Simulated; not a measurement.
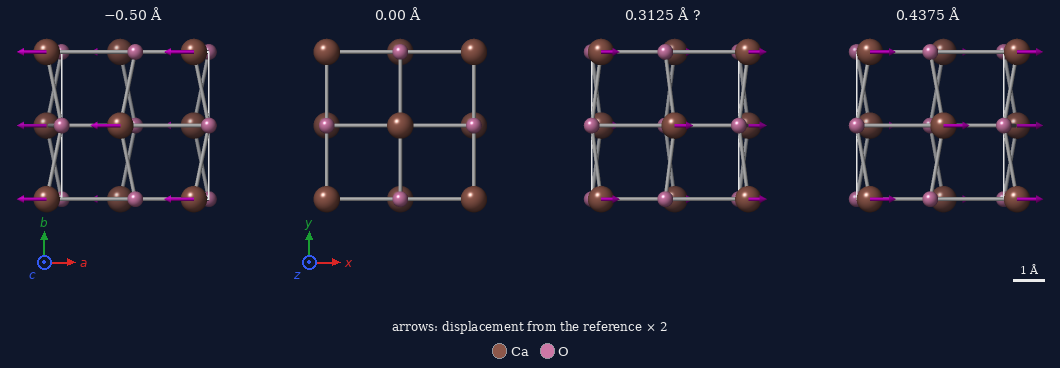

A scan of solid CaO (Fm-3m): the whole Ca sublattice is shifted rigidly, along Cartesian [1 0 0], all else fixed. A ball-and-stick model of the conventional cell (4 times the calculation's cell), seen along the c axis. Purple arrows: displacements from the reference. Lengths and directions refer to the drawn axes.

Level of theory: DFT PBE, scalar-relativistic, plane waves, PAW. (plane-wave cutoff 420 eV; k-point mesh 8 × 8 × 8; occupations gaussian; smearing width 0.05 eV; no spin polarisation). Energies (free energies at the smearing named) are counted from the cell as listed in its source, which wasn't relaxed.

| displacement (Å) | E − E(ref) (meV/cell) |
| --- | --- |
| −0.5000 | 544 |
| −0.2500 | 83 |
| 0.0000 | 0 |
| 0.0625 | 4 |
| 0.1250 | 18 |
| 0.1875 | 43 |
| 0.3125 | ? |
| 0.3750 | 236 |
| 0.4375 | 364 |

**One row is withheld. What is its energy?**

A straight line between the two neighbours gives 172 meV/cell. A cubic through the four nearest rows (0.1250, 0.1875, 0.3750, 0.4375) gives, with Lagrange weights, (−0.2000)(18) + (0.5000)(43) + (1.0000)(236) + (−0.3000)(364) = 145 meV/cell. The calculation gives 145 meV/cell, so the cubic is right to the digits shown and the straight line 27 meV/cell too high, as the curve bends upwards here.

The whole profile:

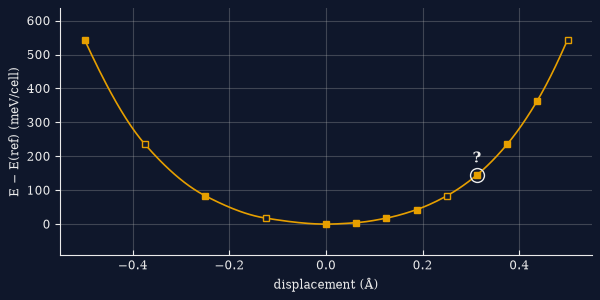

Time and hardware: 9 of the runs behind this (PBE single point; inputs of 2 atoms) needed 0.7 to 2.2 s of wall time each (median 1.5 s), on one thread of Arm Neoverse V2. Launch command: `dft run input.yaml --threads 1 --pin off --max-ram 2560MiB --backend cpu --events-out ev --progress --plain --runs-dir out`. The hosts were shared, so the times are rough. The program was a development build.
